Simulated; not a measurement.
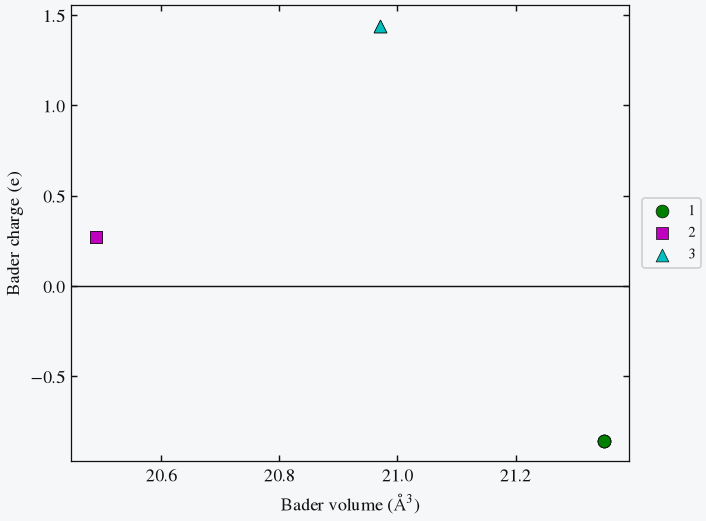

Bader charges of the atoms (positive: electrons lost), against the volumes of their basins.

System: CeInPd2, space group P6_3/mmc, 8 atoms in the cell, a database entry, rescaled.

Computed with an electronic-structure code: DFT with PBE, PAW plane waves, spin-polarised, 6×6×3 k mesh, 420 eV cutoff, Fermi-Dirac smearing of 0.1 eV.

### Which number is which element?

1 is Pd; 2 is In; 3 is Ce. The Bader charges are Ce +1.44 e, In +0.27 e and Pd −0.86 e.

The run may have settled in a state above the lowest, so this need not be the ground state.

The run behind this (8 atoms in its input) took 7.4 min (wall time) on one thread (processor not recorded). The program was a development build.
